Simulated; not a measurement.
Run report: TaN, single-point calculation

- system: TaN (P-6m2, 2 atoms in the cell)
- method: DFT, LDA, plane waves, PAW, no spin polarisation

The structure derives from a Materials Project entry. Some settings of this run were made unusual or wrong on purpose. Figures and captions count atoms from 1; the log counts them from 0 in places.

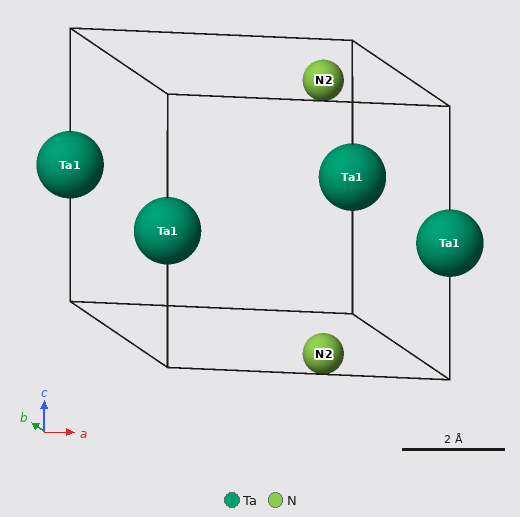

Figure 1. The structure as given in the input (ball-and-stick view of the cell of the calculation, seen slightly off an axis; atoms are numbered from 1 in the order of the input).

**Input**
```yaml
crystal:
  lattice:
    - [5.62879497, 0.0, 0.0]
    - [-2.81439749, 4.87467944, 0.0]
    - [0.0, 0.0, 5.5335112]
  atoms:
    - { symbol: Ta, position: [0.0, 0.0, 0.5] }
    - { symbol: "N", position: [0.6666666667, 0.3333333333, 0.0] }
kpoints:
  mp_grid: { grid: [13, 13, 11] }
scf:
  occupations: { method: fermi_dirac, width: 0.05 }
  max_iter: 75
hamiltonian:
  xc: lda
  pseudopotentials: { kind: paw }
output:
  forces: true
  stress: true
  eigenvalues: true
  efg: { contact_densities: true }
```

Machine: 1 thread of Arm Neoverse V1, 24 GiB of memory available, shared host.

Launch command:
```bash
dft run input.yaml --threads 1 --pin off --max-ram 2048MiB --backend cpu --events-out ev --progress --plain --runs-dir out
```

**What the program printed**
```
Ta: output.efg is read without spin–orbit coupling, which moves field gradients at and beside such atoms by some per cent and up to a factor of two; PAW files take it under magnetization.noncollinear and magnetization.spin_orbit
Engine: dft, aarch64-unknown-linux-gnu
Pseudopotentials: kind: paw
Pseudopotential: Ta, paw, valence charge 13, recommended cutoff 420 eV (normal), Ta.paw
Pseudopotential: N, paw, valence charge 5, recommended cutoff 420 eV (normal), N.paw
Functional definition: SPW92
  exchange = slater_x
  correlation = pw_c
Crystal: 2 atoms, lattice volume = 151.832 Å³
Basis set: ecut = 420 eV, 2983 PW (Γ)
Bands: 13, of which v1, the nominal top of the filled ones, is band 9 counted from 1 (8 counted from 0)
Symmetry: 12 space group operations
Space group: P-6m2 (ITA 187), of the structure as read, at distance tolerance 5.3e-5 Å
k-points: 126 of 1859 (time reversal used)
Non-local potential: Ta, projectors of the file, l = 0: 3, l = 1: 2, l = 2: 2, l = 3: 1
Non-local potential: N, projectors of the file, l = 0: 2, l = 1: 2, l = 2: 1
PAW form: soft (Blöchl's): semilocal exchange-correlation on the pseudo side does not see the compensation charge
PAW frozen core: Ta, regenerated for the run's functional, and the local potential with it (the file was generated under x = pbe(κ = 0.804, μ = 0.2195149727645171), c = pbe(β = 0.06672455060314922))
PAW frozen core: N, regenerated for the run's functional, and the local potential with it (the file was generated under x = pbe(κ = 0.804, μ = 0.2195149727645171), c = pbe(β = 0.06672455060314922))
PAW one-centre angular grid: Ta, 590 points (default); XC on 64 Gauss nodes
PAW one-centre angular grid: N, 110 points (default); XC on 64 Gauss nodes
Initial density: superposition of atomic densities (neutral atoms: chi_scale 0, normalization atom), corrected by the library's trained network
Initial wavefunctions: pseudopotential atomic-orbital guess
Functional: x = slater, c = lda
SCF iter   1: F=—  HF=-10039.453939 eV  |F-HF|=—  |Δ(HF+E_count)|=         —  Δρ=4.81e-2  dr2=9.56e0  ethr=1.77e-3  ⟨swp⟩=5.3  Hψ=19014  notcnv=0
automatic band count: the SCF goes on with 17 bands, as 13 were too few: the levels above may hold too much charge
preconditioner: auto → LDOS  [metal: Δε(μ)=0.000 eV  Ē_g=2.066 eV  σ=0.050 eV  W_gap=0.00  n_scr=20 (ndim 8)  ℏωp=8.5 eV  f_vac=0.180  D(μ)=21.17/eV (n_scr^D=326)  β→1.0]
SCF iter   2: F=—  HF=-10039.429104 eV  |F-HF|=—  |Δ(HF+E_count)|=   2.48e-2  Δρ=3.72e-2  dr2=5.23e0  ethr=1.77e-3  ⟨swp⟩=2.0  Hψ=3306  notcnv=0
SCF iter   3: F=—  HF=-10039.355294 eV  |F-HF|=—  |Δ(HF+E_count)|=   7.38e-2  Δρ=8.00e-3  dr2=2.35e-1  ethr=1.77e-3  ⟨swp⟩=1.0  Hψ=2142  notcnv=0
SCF iter   4: F=—  HF=-10039.353743 eV  |F-HF|=—  |Δ(HF+E_count)|=   1.55e-3  Δρ=2.33e-3  dr2=8.06e-3  ethr=1.31e-3  ⟨swp⟩=1.0  Hψ=2142  notcnv=0
SCF iter   5: F=—  HF=-10039.352992 eV  |F-HF|=—  |Δ(HF+E_count)|=   7.51e-4  Δρ=1.09e-3  dr2=2.51e-3  ethr=4.48e-5  ⟨swp⟩=1.0  Hψ=2142  notcnv=0
SCF iter   6: F=—  HF=-10039.352726 eV  |F-HF|=—  |Δ(HF+E_count)|=   2.66e-4  Δρ=3.42e-4  dr2=2.80e-4  ethr=1.40e-5  ⟨swp⟩=1.1  Hψ=2209  notcnv=0
SCF iter   7: F=—  HF=-10039.352705 eV  |F-HF|=—  |Δ(HF+E_count)|=   2.10e-5  Δρ=2.64e-4  dr2=3.48e-4  ethr=1.56e-6  ⟨swp⟩=1.1  Hψ=2178  notcnv=0
SCF iter   8: F=—  HF=-10039.352698 eV  |F-HF|=—  |Δ(HF+E_count)|=   6.49e-6  Δρ=6.89e-5  dr2=2.30e-5  ethr=1.56e-6  ⟨swp⟩=1.0  Hψ=2142  notcnv=0
SCF iter   9: F=—  HF=-10039.352695 eV  |F-HF|=—  |Δ(HF+E_count)|=   3.50e-6  Δρ=1.92e-5  dr2=1.52e-6  ethr=1.28e-7  ⟨swp⟩=1.0  Hψ=2142  notcnv=0
SCF iter  10: F=-10039.352695 eV  HF=-10039.352695 eV  |F-HF|=8.80e-10  |Δ(HF+E_count)|=   1.28e-9  Δρ=1.51e-6  dr2=6.49e-9  ethr=5.56e-10  ⟨swp⟩=3.6  Hψ=7048  notcnv=0
SCF 1 converged in 10 iterations: F = -10039.352695 eV  dr2 = 6.49e-9
  greatest PAW one-centre occupation: 1.000 electrons in one spin orbital (limit 2), on the Ta atom at site 0 (counted from 0), in its partial waves of l = 0
```

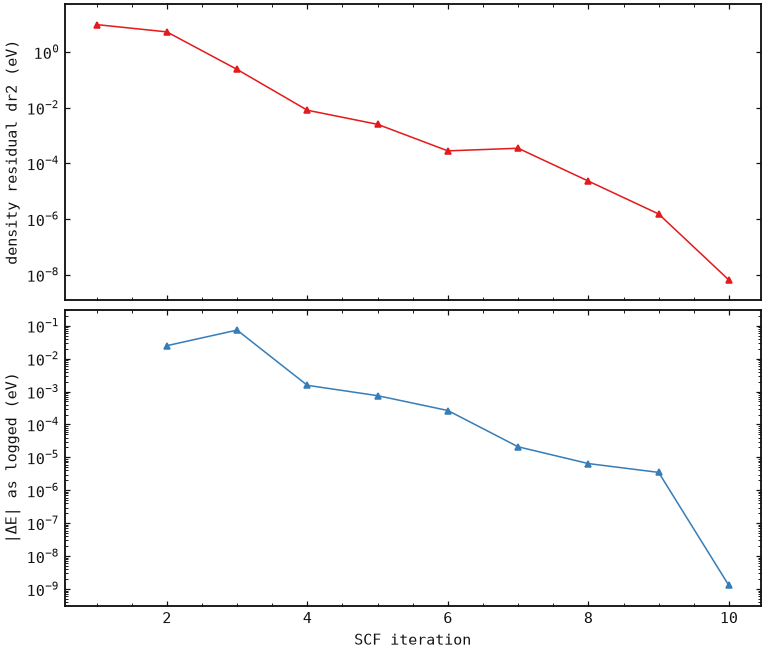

Figure 2. Convergence of the self-consistent field: density residual dr2 and size of the energy change against the SCF iteration. The residual falls almost steadily, with no more than small rises.

```
SCF converged after 10 iterations
Free energy (F): -10039.352695 eV
Harris-Foulkes:  -10039.352695 eV  (|F-HF|=8.80e-10)
Internal energy: -10039.216198 eV  (E = F + TS)
E sigma→0 (E₀):  -10039.284447 eV
Entropy (-TS):   -0.136497 eV (-68.248 meV/atom)
Fermi energy:    -1.664064 eV
--- Per-component energies (eV) ---
  E_band       = -412.862239
  E_kinetic    = 466.038369
  E_local      = -1800.629390  (includes V_loc(G=0)·N_el)
  E_nonlocal   = 67.901388
  E_hartree    = 620.616679
  E_xc         = -258.297794
  E_vxc        = -256.659320  (∫ρ·V_xc dr)
  E_paw        = -8261.902693  (= ΣΔE_a)
  E_vpaw       = -130.749260  (= ΣTr[D̂ρ^β])
  E_aug_tail   = 0.000217  (compensation charges beyond the density's cutoff)
  E_ewald      = -873.281921
  E_core_change = 0.338947  (= ΣΔE_core)
  E_smearing   = -0.136497  (= −TS)
  E_closure    = 0.000000  (closes the sum)
  Σ components = -10039.352695   (vs F -10039.352695, Δ=0.00e0)
--- Forces (eV/Å), atoms counted from 1 ---
  atom   1  Ta     0.00000000     0.00000000     0.00000000
  atom   2  N      0.00000000     0.00000000     0.00000000
  max |Σ_I F_I| component: 3.70e-17 eV/Å
--- Stress (GPa, compression-positive) ---
       -4.002323      -0.000000       0.000000
        0.000000      -4.002323       0.000000
        0.000000       0.000000      -5.598414
  P = ⅓ Tr σ = -4.5344 GPa (-45.344 kbar)
--- PAW observables at the nuclei: V_zz in 10²¹ V/m², potentials from the cell's mean, atoms counted from 1 ---
  atom   1  Ta V_zz =    -2.241536   η = 0.0000   by run symmetry: allowed
            electrostatic potential = -14473.091881 V   contact ρ = 8124066.671490 e/Å³
  atom   2  N  V_zz =    +0.423124   η = 0.0000   by run symmetry: allowed
            electrostatic potential = -504.394704 V   contact ρ = 1401.716796 e/Å³
--- Band table (eV; the first three rows and the last of 126) ---
  k-point 0: bands = ["-71.6037", "-37.9203", "-37.9203", "-37.8990", "-12.7077", "-3.1705", "-1.8698", "-1.8698", "-1.7567", "-1.7216", "-1.4793", "-1.4793", "-1.4030", "-1.4030", "3.2249", "3.4508", "3.4508"]
  k-point 1: bands = ["-71.6037", "-37.9203", "-37.9203", "-37.8990", "-12.7073", "-3.1745", "-1.8656", "-1.8656", "-1.7525", "-1.6853", "-1.5012", "-1.5012", "-1.3875", "-1.3875", "2.9151", "3.4709", "3.4709"]
  k-point 2: bands = ["-71.6037", "-37.9203", "-37.9203", "-37.8990", "-12.7063", "-3.1863", "-1.8546", "-1.8546", "-1.7066", "-1.6146", "-1.5406", "-1.5406", "-1.3656", "-1.3656", "2.3276", "3.5264", "3.5264"]
  k-point 125: bands = ["-71.6037", "-37.9204", "-37.9204", "-37.8991", "-12.6980", "-2.3665", "-2.0556", "-2.0385", "-1.8108", "-1.5763", "-1.5651", "-1.4413", "-1.3439", "-1.2254", "1.6081", "1.9934", "2.2164"]
```

**What the run reported**

| quantity | value |
| --- | --- |
| outcome | converged |
| space group (tolerance 0.01 Å) | P-6m2 (187) |
| electrons treated | 18 |
| free energy | −10039.3527 eV |
| Fermi energy | −1.664 eV |
| pressure | −4.53 GPa |
| largest force (length of the vector) | under 0.001 eV/Å |
| wall time | 36 s |
| peak memory | 0.62 GiB |

**Diagnosis**

This input holds a deliberate fault: a lattice typed in bohr (`crystal.lattice`). Numbers in bohr are read as ångström, so the cell is 1.89 times too large and the atoms hardly bond. The program still converged; that alone doesn't make its numbers results for the intended system. The program warns: the field gradients leave out spin–orbit coupling.
